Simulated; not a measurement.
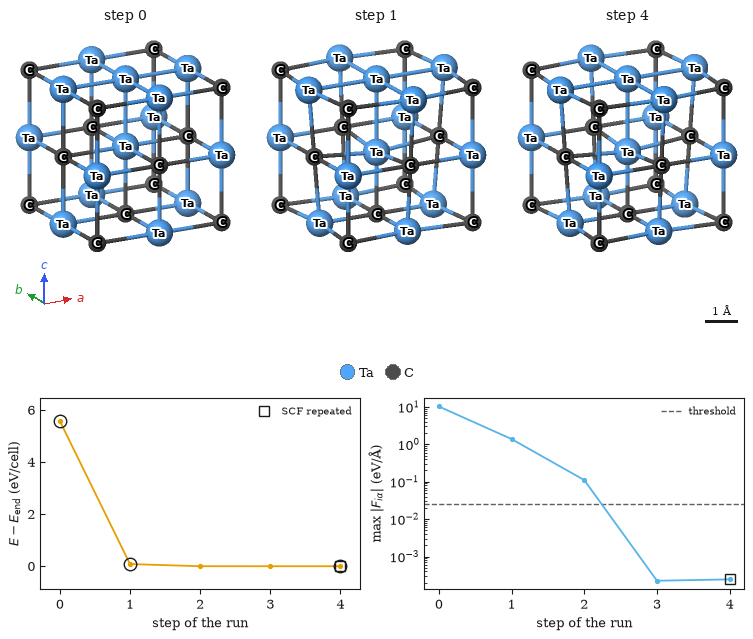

Frames of a relaxation of a defect cell of composition Ta$_{9}$C$_{7}$ (coarse preliminary run), marked on the history of the run. Style: ball-and-stick. Shown: the atoms within 4.2 Å of the atom that moves most (axes of the conventional cell (4 times the calculation's cell) (origin shifted)), from a free direction. Lengths and directions refer to the drawn axes.

Case: Ta on a C site (b), charge +0, atoms relaxed at the host's cell.

Computed with DFT PBE, scalar-relativistic, plane waves, PAW.

Input
```yaml
crystal:
  lattice:
    - [0.0, 4.4754013011, -4.4754013011]
    - [4.4754013011, 4.4754013011, 0.0]
    - [4.4754013011, 0.0, -4.4754013011]
  atoms:
    - { symbol: Ta, position: [0.5, 0.5, 0.0] }
    - { symbol: Ta, position: [0.5, 0.0, 0.0] }
    - { symbol: Ta, position: [1.0, 0.5, 0.0] }
    - { symbol: Ta, position: [1.0, 0.0, 0.0] }
    - { symbol: Ta, position: [0.5, 0.5, 0.5] }
    - { symbol: Ta, position: [0.5, 0.0, 0.5] }
    - { symbol: Ta, position: [1.0, 0.5, 0.5] }
    - { symbol: Ta, position: [1.0, 0.0, 0.5] }
    - { symbol: Ta, position: [0.25, 0.75, 0.25] }
    - { symbol: C, position: [0.25, 0.25, 0.25] }
    - { symbol: C, position: [0.75, 0.75, 0.25] }
    - { symbol: C, position: [0.75, 0.25, 0.25] }
    - { symbol: C, position: [0.25, 0.75, 0.75] }
    - { symbol: C, position: [0.25, 0.25, 0.75] }
    - { symbol: C, position: [0.75, 0.75, 0.75] }
    - { symbol: C, position: [0.75, 0.25, 0.75] }
basis:
  ecutwfc: 420
  xc_grid: 2
kpoints:
  mp_grid: { grid: [1, 1, 1], shift: [0.0, 0.0, 0.0] }
hamiltonian:
  xc: pbe
scf:
  occupations: { method: gaussian, width: 0.1 }
output:
  forces: true
  stress: false
  eigenvalues: true
relax:
  adjacent_minimum: "off"
  f_tol: 0.025
  max_steps: 45
```

Command:
```bash
dft run input.yaml --threads 4 --pin off --max-ram 10240MiB --backend cpu --events-out ev --progress --plain --runs-dir out
```

Describe the path.

Answer. Over 3 accepted moves (4 points after the start) the energy falls by 5.578 eV per cell of the calculation. Largest force component: 10 eV/Å at the start, 0.00024 eV/Å at the end. 1 step only repeated the SCF at the same geometry. The largest moves, 0.17 Å, are those of Ta1, Ta2, Ta4, Ta5, Ta7 and Ta8. Ta5 goes along −c. C stays in place. The lattice vectors keep their values. Near-neighbour distances that change, for instance: Ta1–Ta2 3.165 → 2.917 Å, Ta1–Ta2 (another image) 3.165 → 3.412 Å, Ta1–Ta9 2.238 → 2.412 Å, Ta1–C16 2.238 → 2.063 Å. Among the angles between lasting bonds that change: C11–Ta5–C14 180.0° → 171.1°, Ta9–Ta5–C11 90.0° → 85.5°, C11–Ta5–C16 90.0° → 94.5°. The run took 4.1 s on 4 threads of Oxide Virtual Turin-like Processor (Zen 5) (shared host), peak memory 0.43 GiB. From step 0 to 1: Ta atoms move most (0.20 Å), energy −5.494 eV per cell of the calculation. From step 1 to 4: Ta atoms move most (0.02 Å), energy −83.3 meV per cell of the calculation.

| step | E − E(0), meV/atom | largest force component, eV/Å | note |
| --- | --- | --- | --- |
| 0 | 0.00 | 10.2654 |  |
| 1 | -343.40 | 1.3815 |  |
| 2 | -348.57 | 0.1105 |  |
| 3 | -348.60 | 0.0002 |  |
| 4 | -348.60 | 0.0002 | same geometry, SCF repeated |

Limits of the set-up: the k-point mesh may be coarse for a cell with partly filled bands; the periodic images lie only 6.3 Å apart, so the values are limited by the cell's size.
